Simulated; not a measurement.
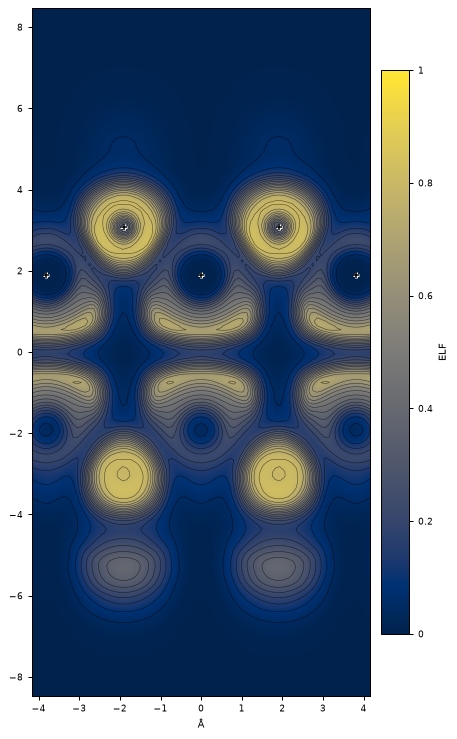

The ELF on a plane through atoms (crosses mark nuclei in the plane).

These are results of an electronic-structure code, DFT PBE+D3(BJ), scalar-relativistic, plane waves, PAW, not measurements.

Candidates:
A. TePt (slab), a = 3.94 Å, b = 3.94 Å, c = 25.57 Å, α = 90.00°, β = 90.00°, γ = 120.00°. PAW files of the earlier set (soft_1).
B. HfO$_{2}$ (slab), a = 3.24 Å, b = 3.24 Å, c = 32.00 Å, α = 90.00°, β = 90.00°, γ = 120.00°. PAW files of the earlier set (soft_1).
C. SnO (slab), a = 3.82 Å, b = 3.82 Å, c = 22.23 Å, α = 90.00°, β = 90.00°, γ = 90.00°. A point of a scan over the structure, not its minimum; PAW files of the earlier set (soft_1).

**Which candidate gave the map?**

Candidate C: SnO on the (010) plane of the calculation cell, a cut from vacuum to vacuum, which holds Sn and O. Sn–O (2.25 Å): the ELF peaks at about 0.85 in the valence shell of O, 0.6 Å from its nucleus, and is about 0.20 at the midpoint: no shared electron pair shows on this line.

Time and hardware: 3 timed runs behind this (inputs of 3 to 8 atoms) took 6.2 to 15 s of wall time each, on 1 to 4 threads of Arm Neoverse V1 or Intel Xeon 6975P-C (Granite Rapids). The hosts were shared with other jobs. The program was a development build.
